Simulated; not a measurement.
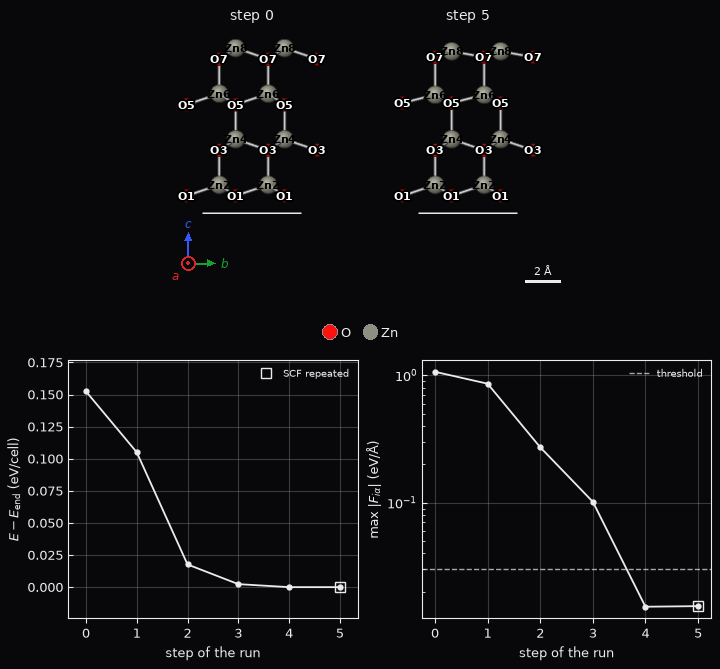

First and last geometry of a constrained relaxation of a slab of composition ZnO (cut from the P6_3mc phase), with the history of the run. The picture is a ball-and-stick view of the 2 × 2 repeat of the cell, outlined in the plane, without the vacuum, seen along the a axis.

Case: clean slab, lower half held. The slab is the (0 0 1) face of ZnO. 4 atoms are held fixed.

Level of theory: DFT PBEsol, scalar-relativistic, plane waves, PAW.

Input
```yaml
crystal:
  lattice:
    - [3.2300235058, 0.0, 0.0]
    - [-1.6150117529, 2.7972824109, 0.0]
    - [0.0, 0.0, 25.4527337477]
  atoms:
    - { symbol: O, position: [0.3333333333, 0.6666666667, 0.3339523402] }
    - { symbol: Zn, position: [0.6666666667, 0.3333333333, 0.358754698] }
    - { symbol: O, position: [0.6666666667, 0.3333333333, 0.4363833275] }
    - { symbol: Zn, position: [0.3333333333, 0.6666666667, 0.4611856852] }
    - { symbol: O, position: [0.3333333333, 0.6666666667, 0.5388143148] }
    - { symbol: Zn, position: [0.6666666667, 0.3333333333, 0.5636166725] }
    - { symbol: O, position: [0.6666666667, 0.3333333333, 0.641245302] }
    - { symbol: Zn, position: [0.3333333333, 0.6666666667, 0.6660476598] }
basis:
  ecutwfc: 420
kpoints:
  mp_grid: { grid: [9, 9, 1] }
hamiltonian:
  xc: pbesol
scf:
  occupations: { method: gaussian, width: 0.05 }
output:
  forces: true
  eigenvalues: true
  write_density: true
  write_potential: true
  elf: true
  volumetric_format: npy
relax:
  adjacent_minimum: "off"
  f_tol: 0.03
  max_steps: 70
  constraints: [{ sites: [0, 1, 2, 3] }]
efield:
  axis: 3
  dipole_correction: true
  ramp_width: 0.04
```

Command:
```bash
dft run input.yaml --threads 2 --pin off --max-ram 5120MiB --backend cpu --events-out ev --progress --plain --runs-dir out
```

**Read the history and describe the run.**

It converged. After 4 accepted moves (5 points after the start) the energy has fallen by 0.152 eV per cell of the calculation. The largest force component left free by the constraints goes from 1.1 to 0.015 eV/Å. 1 step only repeated the SCF at the same geometry. Zn8 moves most: 0.18 Å along the normal (−c). Largest moves by element: Zn 0.18 Å, O 0.11 Å. The cell doesn't change. Some distances before and after: Zn6–O7 1.976 → 2.151 Å, Zn4–O5 1.976 → 2.074 Å, O7–Zn8 1.969 → 1.895 Å, O5–Zn6 1.969 → 1.923 Å. Among the angles between lasting bonds that change: Zn6–O7–Zn8 108.7° → 100.2°, Zn8–O7–Zn8 110.2° → 117.0°, O7–Zn8–O7 110.2° → 117.0°.

Time and hardware: a run of the PBEsol relaxation behind this (8 atoms in its input) took 55 s (wall time) on 2 threads of Arm Neoverse V1, with a peak memory of 0.5 GiB. The host was shared with other jobs. The program was a development build.
